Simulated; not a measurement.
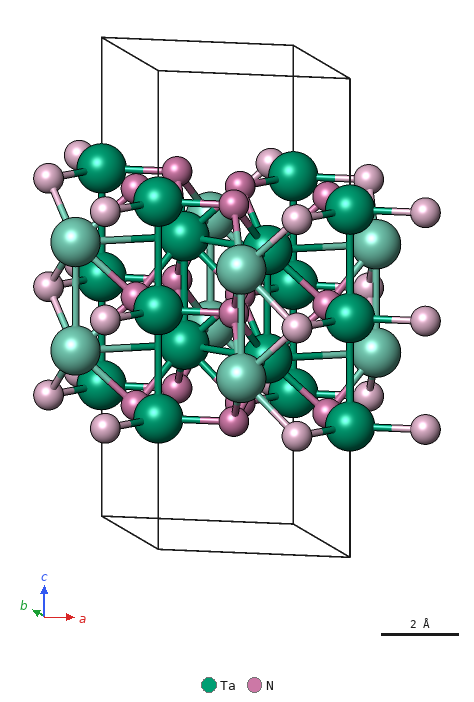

**Figure 1.** The structure as given in the input (ball-and-stick view of the cell of the calculation, with the vacuum cut short, seen slightly off an axis; neighbours outside the cell are drawn fainter). An atom can appear more than once, as a periodic image.

**Geometry relaxation of Ta7N9 (part 1 of 3)**

The run: geometry relaxation of Ta7N9 (slab, 16 atoms in the cell). Method and program: DFT PBEsol, scalar-relativistic, plane waves, PAW, no spin polarisation.

The structure derives from an entry of the Crystallography Open Database. The input holds or restrains some coordinates. It belongs to a series of runs on one base structure; here: clean slab, lower half held.

Input
```yaml
crystal:
  lattice:
    - [5.1789208721, 0.0, 0.0]
    - [-2.5894604361, 4.4850770395, 0.0]
    - [0.0, 0.0, 22.7919945411]
  atoms:
    - { symbol: Ta, position: [0.0, 0.0, 0.3729379623] }
    - { symbol: "N", position: [0.0, 0.3933709415, 0.3729379623] }
    - { symbol: "N", position: [0.3933709415, 0.0, 0.3729379623] }
    - { symbol: "N", position: [0.6066290585, 0.6066290585, 0.3729379623] }
    - { symbol: Ta, position: [0.3333333333, 0.6666666667, 0.4364689811] }
    - { symbol: Ta, position: [0.6666666667, 0.3333333333, 0.4364689811] }
    - { symbol: Ta, position: [0.0, 0.0, 0.5] }
    - { symbol: "N", position: [0.0, 0.3933709415, 0.5] }
    - { symbol: "N", position: [0.3933709415, 0.0, 0.5] }
    - { symbol: "N", position: [0.6066290585, 0.6066290585, 0.5] }
    - { symbol: Ta, position: [0.3333333333, 0.6666666667, 0.5635310189] }
    - { symbol: Ta, position: [0.6666666667, 0.3333333333, 0.5635310189] }
    - { symbol: Ta, position: [0.0, 0.0, 0.6270620377] }
    - { symbol: "N", position: [0.0, 0.3933709415, 0.6270620377] }
    - { symbol: "N", position: [0.3933709415, 0.0, 0.6270620377] }
    - { symbol: "N", position: [0.6066290585, 0.6066290585, 0.6270620377] }
basis:
  ecutwfc: 420
kpoints:
  mp_grid: { grid: [6, 6, 1] }
hamiltonian:
  xc: pbesol
scf:
  occupations: { method: gaussian, width: 0.1 }
output:
  forces: true
  eigenvalues: true
  write_density: true
  write_potential: true
  elf: true
  volumetric_format: npy
relax:
  adjacent_minimum: "off"
  f_tol: 0.03
  max_steps: 70
  constraints: [{ sites: [0, 1, 2, 3, 4, 5] }]
efield:
  axis: 3
  dipole_correction: true
  ramp_width: 0.04
```

Run on 2 threads of Intel Xeon @ 2.70GHz, 189 GiB of memory available, shared host.

Launched with:
```bash
dft run input.yaml --threads 2 --pin off --max-ram 5120MiB --backend cpu --events-out ev --progress --plain --runs-dir out
```

What the program printed
```
Engine: dft, x86_64-unknown-linux-gnu
Pseudopotentials: kind: paw
Pseudopotential: Ta, paw, valence charge 13, recommended cutoff 420 eV (normal), Ta.paw
Pseudopotential: N, paw, valence charge 5, recommended cutoff 420 eV (normal), N.paw
Functional definition: PBEsol
  exchange = pbesol_x
  correlation = pbesol_c
Crystal: 16 atoms, lattice volume = 529.409 Å³
Basis set: ecut = 420 eV, 10343 PW (Γ), exchange–correlation on 72×72×320 points (8 copies of the dense FFT grid, shifted against one another)
Bands: 84, of which v1, the nominal top of the filled ones, is band 68 counted from 1 (67 counted from 0)
Symmetry: 6 space group operations
k-points: 7 of 36 (time reversal used)
Non-local potential: Ta, projectors of the file, l = 0: 3, l = 1: 2, l = 2: 2, l = 3: 1
Non-local potential: N, projectors of the file, l = 0: 2, l = 1: 2, l = 2: 1
PAW form: soft (Blöchl's): semilocal exchange-correlation on the pseudo side does not see the compensation charge
PAW frozen core: Ta, regenerated for the run's functional, and the local potential with it (the file was generated under x = pbe(κ = 0.804, μ = 0.2195149727645171), c = pbe(β = 0.06672455060314922))
PAW frozen core: N, regenerated for the run's functional, and the local potential with it (the file was generated under x = pbe(κ = 0.804, μ = 0.2195149727645171), c = pbe(β = 0.06672455060314922))
PAW one-centre angular grid: Ta, 590 points (default); XC on 64 Gauss nodes
PAW one-centre angular grid: N, 110 points (default); XC on 64 Gauss nodes
Initial density: superposition of atomic densities (neutral atoms: chi_scale 0, normalization atom), corrected by the library's trained network
Initial wavefunctions: pseudopotential atomic-orbital guess
Functional: x = pbesol(κ = 0.804, μ = 0.12345679012345678), c = pbesol(β = 0.046)
SCF iter   1: F=—  HF=-72062.187574 eV  |F-HF|=—  |Δ(HF+E_count)|=         —  Δρ=1.36e-2  dr2=2.21e0  ethr=1.77e-3  p=0.000 e·Å  D=4.86e-14 V/Å  ΔV_dip=-0.00 eV  dr2_dipole=6.21e-7  V_vac-E_F(+/−)=5.69/5.69 eV  ⟨swp⟩=8.4  Hψ=3079  notcnv=0  defer=5
efield: sawtooth ramp at fractional position 0.9800 (placed from the atoms, in the widest stretch of the axis that holds none; the zero of the levels goes with the place), width 0.0400; the density the first Hamiltonian is built on has a dipole p = 0.000 e·Å; the dipole correction subtracts the counter field D = 4.86e-14 V/Å, which shifts the + side's vacuum level by -0.00 eV against the − side's; the planar-averaged density in the ramp window peaks in size at 1.5e-5 e/Å³
preconditioner: auto → LDOS  [metal: Δε(μ)=0.057 eV  Ē_g=8.386 eV  σ=0.100 eV  W_gap=0.31  n_scr=92 (ndim 8)  ℏωp=14.4 eV  f_vac=0.601  D(μ)=11.92/eV (n_scr^D=80)  β→1.0]
SCF iter   2: F=—  HF=-72061.953854 eV  |F-HF|=—  |Δ(HF+E_count)|=   2.34e-1  Δρ=5.05e-3  dr2=3.13e-1  ethr=1.62e-3  p=0.000 e·Å  D=3.13e-5 V/Å  ΔV_dip=-0.00 eV  dr2_dipole=1.22e-7  V_vac-E_F(+/−)=5.51/5.51 eV  ⟨swp⟩=2.6  Hψ=957  notcnv=0  defer=47
SCF iter   3: F=—  HF=-72061.949460 eV  |F-HF|=—  |Δ(HF+E_count)|=   4.39e-3  Δρ=2.76e-3  dr2=7.47e-2  ethr=2.30e-4  p=0.000 e·Å  D=1.88e-5 V/Å  ΔV_dip=-0.00 eV  dr2_dipole=4.50e-8  V_vac-E_F(+/−)=5.40/5.40 eV  ⟨swp⟩=2.0  Hψ=831  notcnv=0  defer=52
SCF iter   4: F=—  HF=-72061.940309 eV  |F-HF|=—  |Δ(HF+E_count)|=   9.15e-3  Δρ=5.99e-4  dr2=2.12e-3  ethr=5.50e-5  p=0.000 e·Å  D=9.71e-6 V/Å  ΔV_dip=-0.00 eV  dr2_dipole=1.83e-8  V_vac-E_F(+/−)=5.35/5.35 eV  ⟨swp⟩=2.0  Hψ=794  notcnv=0  defer=52
SCF iter   5: F=—  HF=-72061.940074 eV  |F-HF|=—  |Δ(HF+E_count)|=   2.36e-4  Δρ=1.57e-4  dr2=1.29e-4  ethr=1.56e-6  p=0.000 e·Å  D=5.90e-6 V/Å  ΔV_dip=-0.00 eV  dr2_dipole=3.93e-9  V_vac-E_F(+/−)=5.34/5.34 eV  ⟨swp⟩=2.6  Hψ=993  notcnv=0  defer=52
SCF iter   6: F=-72061.940170 eV  HF=-72061.940144 eV  |F-HF|=2.63e-5  |Δ(HF+E_count)|=   7.04e-5  Δρ=4.30e-5  dr2=5.02e-6  ethr=1.65e-8  p=0.000 e·Å  D=1.76e-6 V/Å  ΔV_dip=-0.00 eV  dr2_dipole=3.90e-10  V_vac-E_F(+/−)=5.34/5.34 eV  ⟨swp⟩=23.0  Hψ=7037  notcnv=0
SCF 1 converged in 6 iterations: F = -72061.940170 eV  dr2 = 5.02e-6
  greatest PAW one-centre occupation: 1.000 electrons in one spin orbital (limit 2), on the Ta atom at site 6 (counted from 0), in its partial waves of l = 0
relax step   1: F+E_penalty+E_count = -72061.94017027 eV  Δ(F+E_penalty+E_count) = +0.000e0 eV  max|allowed force component| = 5.089e0 eV/Å  Δτ_max = 0.0000 Å  (6 SCF iters, dr2 threshold 2.25e-5 eV, accepted)
Initial density: handed on by an earlier stage of this run
Initial wavefunctions: those handed on with the density
iter 1 solved again at ethr=1.18e-3 eV; its pass at ethr=3.10e-3 eV (dr2=1.60e0 eV) is discarded
SCF iter   1: F=—  HF=-72063.971274 eV  |F-HF|=—  |Δ(HF+E_count)|=         —  Δρ=1.56e-2  dr2=1.64e0  ethr=1.18e-3  p=-0.000 e·Å  D=-9.49e-7 V/Å  ΔV_dip=0.00 eV  dr2_dipole=2.66e-2  V_vac-E_F(+/−)=5.18/5.18 eV  ⟨swp⟩=1.9  Hψ=2474  notcnv=0  defer=53
efield: sawtooth ramp at fractional position 0.9800 (handed on by an earlier solve), width 0.0400; the density the first Hamiltonian is built on has a dipole p = -0.000 e·Å; the dipole correction subtracts the counter field D = -9.49e-7 V/Å, which shifts the + side's vacuum level by +0.00 eV against the − side's; the planar-averaged density in the ramp window peaks in size at 7.4e-6 e/Å³
preconditioner: auto → LDOS  [insulator: Δε(μ)=0.149 eV  Ē_g=8.783 eV  σ=0.100 eV  W_gap=0.64  n_scr=92 (ndim 8)  ℏωp=14.4 eV  f_vac=0.611  D(μ)=4.55/eV (n_scr^D=8)  ε∞_Penn≈3.7  β→1.0]
SCF iter   2: F=—  HF=-72063.746965 eV  |F-HF|=—  |Δ(HF+E_count)|=   2.24e-1  Δρ=1.01e-2  dr2=7.20e-1  ethr=1.18e-3  p=0.107 e·Å  D=3.65e-2 V/Å  ΔV_dip=-0.83 eV  dr2_dipole=1.16e-3  V_vac-E_F(+/−)=4.29/5.12 eV  ⟨swp⟩=4.9  Hψ=1299  notcnv=0  defer=53
SCF iter   3: F=—  HF=-72063.529990 eV  |F-HF|=—  |Δ(HF+E_count)|=   2.17e-1  Δρ=1.71e-3  dr2=3.29e-2  ethr=5.30e-4  p=0.028 e·Å  D=9.52e-3 V/Å  ΔV_dip=-0.22 eV  dr2_dipole=4.94e-4  V_vac-E_F(+/−)=4.92/5.14 eV  ⟨swp⟩=3.1  Hψ=1040  notcnv=0  defer=53
SCF iter   4: F=—  HF=-72063.524638 eV  |F-HF|=—  |Δ(HF+E_count)|=   5.35e-3  Δρ=5.96e-4  dr2=3.54e-3  ethr=2.42e-5  p=0.032 e·Å  D=1.10e-2 V/Å  ΔV_dip=-0.25 eV  dr2_dipole=2.88e-6  V_vac-E_F(+/−)=4.87/5.12 eV  ⟨swp⟩=2.7  Hψ=873  notcnv=0  defer=53
SCF iter   5: F=—  HF=-72063.524324 eV  |F-HF|=—  |Δ(HF+E_count)|=   3.14e-4  Δρ=1.70e-4  dr2=2.33e-4  ethr=2.60e-6  p=0.032 e·Å  D=1.09e-2 V/Å  ΔV_dip=-0.25 eV  dr2_dipole=3.44e-5  V_vac-E_F(+/−)=4.88/5.13 eV  ⟨swp⟩=2.0  Hψ=789  notcnv=0  defer=53
SCF iter   6: F=-72063.524325 eV  HF=-72063.524337 eV  |F-HF|=1.25e-5  |Δ(HF+E_count)|=   1.28e-5  Δρ=5.76e-5  dr2=3.08e-5  ethr=7.35e-8  p=0.031 e·Å  D=1.06e-2 V/Å  ΔV_dip=-0.24 eV  dr2_dipole=2.16e-6  V_vac-E_F(+/−)=4.88/5.12 eV  ⟨swp⟩=25.7  Hψ=7656  notcnv=0
SCF 2 converged in 6 iterations: F = -72063.524325 eV  dr2 = 3.08e-5
  greatest PAW one-centre occupation: 1.000 electrons in one spin orbital (limit 2), on the Ta atom at site 12 (counted from 0), in its partial waves of l = 0
relax step   2: F+E_penalty+E_count = -72063.52432452 eV  Δ(F+E_penalty+E_count) = -1.584e0 eV  max|allowed force component| = 1.213e0 eV/Å  Δτ_max = 0.1967 Å  (6 SCF iters, dr2 threshold 1.00e-4 eV, accepted)
SCF iter   1: F=—  HF=-72063.675452 eV  |F-HF|=—  |Δ(HF+E_count)|=         —  Δρ=6.08e-3  dr2=1.16e0  ethr=1.64e-3  p=0.031 e·Å  D=1.06e-2 V/Å  ΔV_dip=-0.24 eV  dr2_dipole=3.08e-1  V_vac-E_F(+/−)=4.87/5.11 eV  ⟨swp⟩=4.7  Hψ=1150  notcnv=0  defer=65
efield: sawtooth ramp at fractional position 0.9800 (handed on by an earlier solve), width 0.0400; the density the first Hamiltonian is built on has a dipole p = 0.031 e·Å; the dipole correction subtracts the counter field D = 1.06e-2 V/Å, which shifts the + side's vacuum level by -0.24 eV against the − side's; the planar-averaged density in the ramp window peaks in size at 4.6e-6 e/Å³
preconditioner: auto → LDOS  [insulator: Δε(μ)=0.116 eV  Ē_g=8.694 eV  σ=0.100 eV  W_gap=0.56  n_scr=92 (ndim 8)  ℏωp=14.4 eV  f_vac=0.607  D(μ)=5.11/eV (n_scr^D=8)  ε∞_Penn≈3.8  β→1.0]
SCF iter   2: F=—  HF=-72063.639934 eV  |F-HF|=—  |Δ(HF+E_count)|=   3.55e-2  Δρ=4.60e-3  dr2=3.42e-1  ethr=8.56e-4  p=0.071 e·Å  D=2.43e-2 V/Å  ΔV_dip=-0.55 eV  dr2_dipole=1.80e-2  V_vac-E_F(+/−)=4.68/5.23 eV  ⟨swp⟩=3.3  Hψ=986  notcnv=0  defer=57
SCF iter   3: F=—  HF=-72063.589635 eV  |F-HF|=—  |Δ(HF+E_count)|=   5.03e-2  Δρ=1.31e-3  dr2=4.06e-2  ethr=2.52e-4  p=0.070 e·Å  D=2.38e-2 V/Å  ΔV_dip=-0.54 eV  dr2_dipole=6.64e-3  V_vac-E_F(+/−)=4.67/5.21 eV  ⟨swp⟩=2.4  Hψ=879  notcnv=0  defer=57
SCF iter   4: F=—  HF=-72063.585289 eV  |F-HF|=—  |Δ(HF+E_count)|=   4.35e-3  Δρ=2.62e-4  dr2=1.81e-3  ethr=2.99e-5  p=0.074 e·Å  D=2.51e-2 V/Å  ΔV_dip=-0.57 eV  dr2_dipole=4.38e-4  V_vac-E_F(+/−)=4.66/5.23 eV  ⟨swp⟩=2.0  Hψ=798  notcnv=0  defer=57
SCF iter   5: F=—  HF=-72063.585126 eV  |F-HF|=—  |Δ(HF+E_count)|=   1.63e-4  Δρ=1.13e-4  dr2=1.51e-4  ethr=1.33e-6  p=0.075 e·Å  D=2.55e-2 V/Å  ΔV_dip=-0.58 eV  dr2_dipole=2.84e-5  V_vac-E_F(+/−)=4.65/5.23 eV  ⟨swp⟩=2.0  Hψ=822  notcnv=0  defer=57
SCF iter   6: F=-72063.585132 eV  HF=-72063.585136 eV  |F-HF|=4.78e-6  |Δ(HF+E_count)|=   1.04e-5  Δρ=3.70e-5  dr2=9.75e-6  ethr=6.76e-8  p=0.075 e·Å  D=2.57e-2 V/Å  ΔV_dip=-0.59 eV  dr2_dipole=8.87e-7  V_vac-E_F(+/−)=4.65/5.24 eV  ⟨swp⟩=25.0  Hψ=7227  notcnv=0
SCF 3 converged in 6 iterations: F = -72063.585132 eV  dr2 = 9.75e-6
relax step   3: F+E_penalty+E_count = -72063.58513162 eV  Δ(F+E_penalty+E_count) = -6.081e-2 eV  max|allowed force component| = 1.307e0 eV/Å  Δτ_max = 0.1277 Å  (6 SCF iters, dr2 threshold 9.20e-5 eV, accepted)
SCF iter   1: F=—  HF=-72063.659214 eV  |F-HF|=—  |Δ(HF+E_count)|=         —  Δρ=2.93e-3  dr2=1.72e-1  ethr=2.02e-3  p=0.075 e·Å  D=2.57e-2 V/Å  ΔV_dip=-0.59 eV  dr2_dipole=4.05e-2  V_vac-E_F(+/−)=4.66/5.24 eV  ⟨swp⟩=2.9  Hψ=893  notcnv=0  defer=54
efield: sawtooth ramp at fractional position 0.9800 (handed on by an earlier solve), width 0.0400; the density the first Hamiltonian is built on has a dipole p = 0.075 e·Å; the dipole correction subtracts the counter field D = 2.57e-2 V/Å, which shifts the + side's vacuum level by -0.59 eV against the − side's; the planar-averaged density in the ramp window peaks in size at 4.4e-6 e/Å³
preconditioner: auto → LDOS  [insulator: Δε(μ)=0.154 eV  Ē_g=8.704 eV  σ=0.100 eV  W_gap=0.68  n_scr=92 (ndim 8)  ℏωp=14.4 eV  f_vac=0.609  D(μ)=4.92/eV (n_scr^D=8)  ε∞_Penn≈3.8  β→1.0]
SCF iter   2: F=—  HF=-72063.666618 eV  |F-HF|=—  |Δ(HF+E_count)|=   7.40e-3  Δρ=3.06e-3  dr2=1.62e-1  ethr=1.27e-4  p=0.054 e·Å  D=1.85e-2 V/Å  ΔV_dip=-0.42 eV  dr2_dipole=1.33e-2  V_vac-E_F(+/−)=4.72/5.14 eV  ⟨swp⟩=2.0  Hψ=941  notcnv=0  defer=55
SCF iter   3: F=—  HF=-72063.645625 eV  |F-HF|=—  |Δ(HF+E_count)|=   2.10e-2  Δρ=5.08e-4  dr2=2.09e-3  ethr=1.19e-4  p=0.060 e·Å  D=2.06e-2 V/Å  ΔV_dip=-0.47 eV  dr2_dipole=1.13e-4  V_vac-E_F(+/−)=4.73/5.20 eV  ⟨swp⟩=2.0  Hψ=716  notcnv=0  defer=55
SCF iter   4: F=—  HF=-72063.644555 eV  |F-HF|=—  |Δ(HF+E_count)|=   1.07e-3  Δρ=1.90e-4  dr2=3.98e-4  ethr=1.54e-6  p=0.059 e·Å  D=2.03e-2 V/Å  ΔV_dip=-0.46 eV  dr2_dipole=1.60e-5  V_vac-E_F(+/−)=4.73/5.19 eV  ⟨swp⟩=3.1  Hψ=1096  notcnv=0  defer=55
SCF iter   5: F=-72063.644500 eV  HF=-72063.644528 eV  |F-HF|=2.78e-5  |Δ(HF+E_count)|=   2.70e-5  Δρ=5.92e-5  dr2=3.66e-5  ethr=7.35e-8  p=0.059 e·Å  D=2.02e-2 V/Å  ΔV_dip=-0.46 eV  dr2_dipole=3.19e-6  V_vac-E_F(+/−)=4.73/5.19 eV  ⟨swp⟩=24.3  Hψ=7274  notcnv=0
SCF 4 converged in 5 iterations: F = -72063.644500 eV  dr2 = 3.66e-5
relax step   4: F+E_penalty+E_count = -72063.64450026 eV  Δ(F+E_penalty+E_count) = -5.937e-2 eV  max|allowed force component| = 1.207e-1 eV/Å  Δτ_max = 0.0712 Å  (5 SCF iters, dr2 threshold 1.00e-4 eV, accepted)
```
